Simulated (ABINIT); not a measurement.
# Geometry relaxation of TiSi (part 4 of 4)

Continued. System: TiSi (Cmmm, 2 atoms in the cell). Method: Kohn-Sham DFT of a periodic cell, PBE with D3, JTH PAW PBE v2.0, no spin polarisation (ABINIT 10.8.3); cutoff 408.17 eV, 10×10×7 k-mesh, fermi-dirac of 0.05 eV. The structure derives from a Materials Project entry.

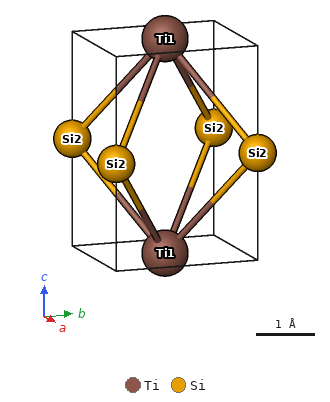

Fig. 1: The geometry at step 4 of the log (ball-and-stick view of the cell of the calculation, seen slightly off an axis; atoms are numbered from 1 in the order of the input).

## Trajectory as extended XYZ (Å, eV, eV/Å), 9 frames, from step=0 to step=8
```
2
Lattice="1.8162 -2.1176 0.0000 1.8162 2.1176 0.0000 0.0000 0.0000 3.8039" Properties=species:S:1:pos:R:3:forces:R:3 step=0 energy=-1706.24922
Ti    1.8162    0.0000    0.0000    0.0000   0.0000   0.0000
Si    0.0000    0.0000    1.9020    0.0000   0.0000   0.0000
2
Lattice="1.8061 -2.1064 0.0000 1.8061 2.1064 0.0000 0.0000 0.0000 3.7883" Properties=species:S:1:pos:R:3:forces:R:3 step=1 energy=-1706.26022
Ti    1.8061    0.0000    0.0000    0.0000   0.0000   0.0000
Si    0.0000    0.0000    1.8941    0.0000   0.0000   0.0000
2
Lattice="1.7898 -2.0868 0.0000 1.7898 2.0868 0.0000 0.0000 0.0000 3.7689" Properties=species:S:1:pos:R:3:forces:R:3 step=2 energy=-1706.26704
Ti    1.7898    0.0000    0.0000    0.0000   0.0000   0.0000
Si    0.0000    0.0000    1.8844    0.0000   0.0000   0.0000
2
Lattice="1.7893 -2.0846 0.0000 1.7893 2.0846 0.0000 0.0000 0.0000 3.7736" Properties=species:S:1:pos:R:3:forces:R:3 step=3 energy=-1706.26748
Ti    1.7893    0.0000    0.0000    0.0000   0.0000   0.0000
Si    0.0000    0.0000    1.8868    0.0000   0.0000   0.0000
2
Lattice="1.7846 -2.0653 0.0000 1.7846 2.0653 0.0000 0.0000 0.0000 3.8119" Properties=species:S:1:pos:R:3:forces:R:3 step=4 energy=-1706.26915
Ti    1.7846    0.0000    0.0000    0.0000   0.0000   0.0000
Si    0.0000    0.0000    1.9060    0.0000   0.0000   0.0000
2
Lattice="1.7854 -2.0668 0.0000 1.7854 2.0668 0.0000 0.0000 0.0000 3.8088" Properties=species:S:1:pos:R:3:forces:R:3 step=5 energy=-1706.26917
Ti    1.7854    0.0000    0.0000    0.0000   0.0000   0.0000
Si    0.0000    0.0000    1.9044    0.0000   0.0000   0.0000
2
Lattice="1.7859 -2.0665 0.0000 1.7859 2.0665 0.0000 0.0000 0.0000 3.8083" Properties=species:S:1:pos:R:3:forces:R:3 step=6 energy=-1706.26919
Ti    1.7859    0.0000    0.0000    0.0000   0.0000   0.0000
Si    0.0000    0.0000    1.9041    0.0000   0.0000   0.0000
2
Lattice="1.7880 -2.0641 0.0000 1.7880 2.0641 0.0000 0.0000 0.0000 3.8074" Properties=species:S:1:pos:R:3:forces:R:3 step=7 energy=-1706.26921
Ti    1.7880    0.0000    0.0000    0.0000   0.0000   0.0000
Si    0.0000    0.0000    1.9037    0.0000   0.0000   0.0000
2
Lattice="1.7881 -2.0636 0.0000 1.7881 2.0636 0.0000 0.0000 0.0000 3.8076" Properties=species:S:1:pos:R:3:forces:R:3 step=8 energy=-1706.26922
Ti    1.7881    0.0000    0.0000    0.0000   0.0000   0.0000
Si    0.0000    0.0000    1.9038    0.0000   0.0000   0.0000
```

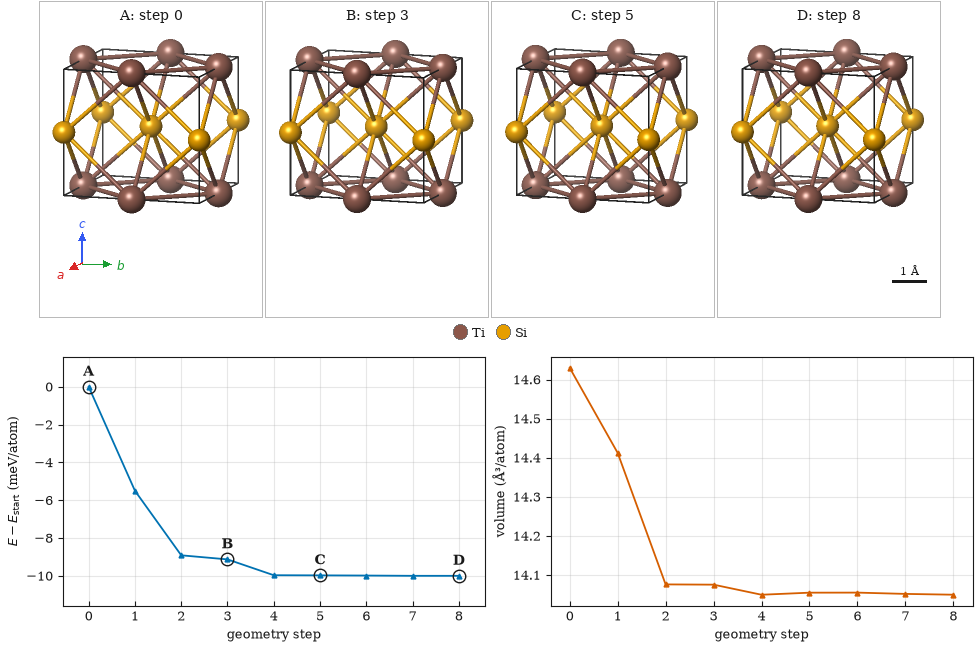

Fig. 2: Frames of the relaxation (ball-and-stick view of the cell 2 times as large as that of the calculation, set on its symmetry axes, seen slightly off an axis) above the curves, on which the letters mark them (steps are counted from 0).

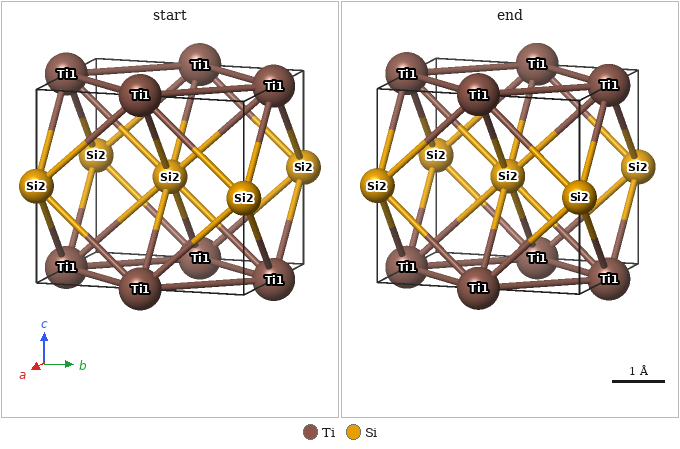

Fig. 3: Before (left) and after (right) the relaxation, at one scale (ball-and-stick view of the cell 2 times as large as that of the calculation, set on its symmetry axes, seen slightly off an axis). Over 8 geometry steps the energy falls by 10.0 meV per atom. All forces vanish by symmetry, so only the cell relaxes. The atoms keep their places relative to the cell (all moves are under 0.005 Å). The volume changes by −4.0 %, with a 3.632 → 3.576 Å (−1.5 %), b 4.235 → 4.127 Å (−2.6 %), c 3.804 → 3.808 Å (+0.1 %). Among the contacts that change: Ti1–Ti1 2.790 → 2.730 Å, Ti1–Si2 2.846 → 2.808 Å. The space group stays Cmmm (No. 65). (Atoms are counted from 1 in the order of the input.)

This output came from the following input.

## Input file
```
# Pseudopotentials
pp_dirpath "./"
pseudos "Ti.GGA_PBE-JTH.xml, Si.GGA_PBE-JTH.xml"

# Structure
acell 2.7897730971 2.7897730971 3.803934 Angstrom
rprim
     0.6510128017    -0.7590667507     0.0000000000
     0.6510128017     0.7590667507     0.0000000000
     0.0000000000     0.0000000000     1.0000000000
ntypat 2
znucl 22 14
natom 2
typat 1 2
xred
     0.5000000000     0.5000000000     0.0000000000
     0.0000000000     0.0000000000     0.5000000000
chkprim 0
chksymtnons 0
tolsym 1.0e-6

# Plane-wave basis
ecut 15.0
pawecutdg 30.0
pawxcdev 0

# k points
kptopt 1
ngkpt 10 10 7
nshiftk 1
shiftk 0.0 0.0 0.0

# Exchange and correlation
ixc 11
vdw_xc 6

# Bands and occupations
nband 12
occopt 3
tsmear 0.05 eV

# SCF cycle
nstep 100
tolvrs 1.0e-9

# Output
iomode 3
prtwf 0
prtden 0
prteig 0
prtebands 0
enunit 2

# Relaxation
ionmov 2
ntime 60
tolmxf 0.0001
optcell 2
dilatmx 1.08
ecutsm 0.5
```

Command:
```bash
abinit run.abi > log 2>&1
```

## Key numbers

| quantity | value |
| --- | --- |
| outcome | converged |
| space group (tolerance 0.01 Å) | Cmmm (65) |
| electrons treated | 16 |
| free energy | −1706.2692 eV |
| Fermi energy | 9.841 eV |
| gap on the k-point mesh | none (metallic) |
| pressure | 0.00 GPa |
| final volume | 28.10 Å³ |
| largest force (length of the vector) at the end | under 0.001 eV/Å |
| final cell | a = 2.730 Å, b = 2.730 Å, c = 3.808 Å, α = 90.00°, β = 90.00°, γ = 98.18° |
| hardware | 1 thread of Arm Neoverse V1, 24 GiB of memory available, shared host |
| wall time | 4.3 min |
| peak memory | 0.12 GiB |
